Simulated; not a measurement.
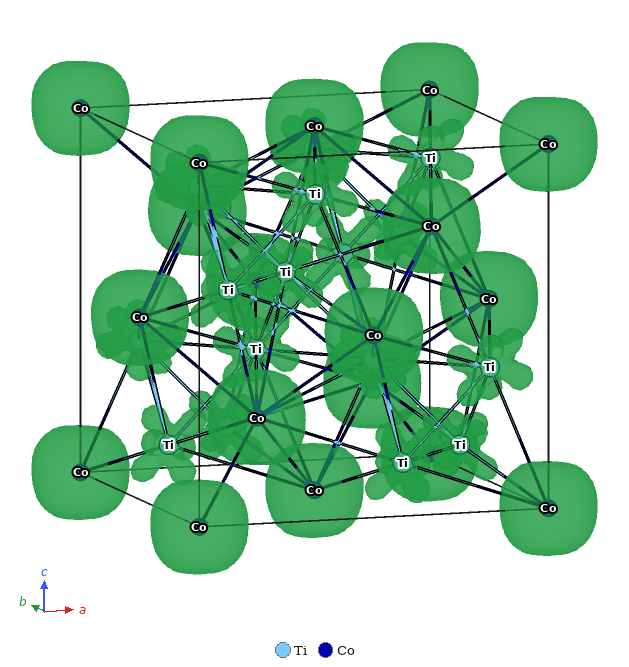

*Ti2Co. Isosurface of the spin density (up minus down) at +0.02 e/Å³ (green), seen slightly off an axis. Sticks mark near contacts.*

Space group Fd-3m; computed pressure about 16 GPa in this cell; spin-polarised.

Method: DFT PBEsol, scalar-relativistic, plane waves, PAW.

Question: Which atoms carry the moments, and with what signs?

Answer: The largest spin moments sit on Co: +0.5 μB (×8) in one cell of 24 atoms: parallel moments (a ferromagnetic arrangement) in this solution. The cell of the calculation (6 atoms) carries 1.1 μB of net spin moment.

A run of the PBEsol single point behind this (6 atoms in its input) needed 57 s on one thread of Arm Neoverse V1, with a peak memory of 0.57 GiB. The host was shared, and the program was a development build.
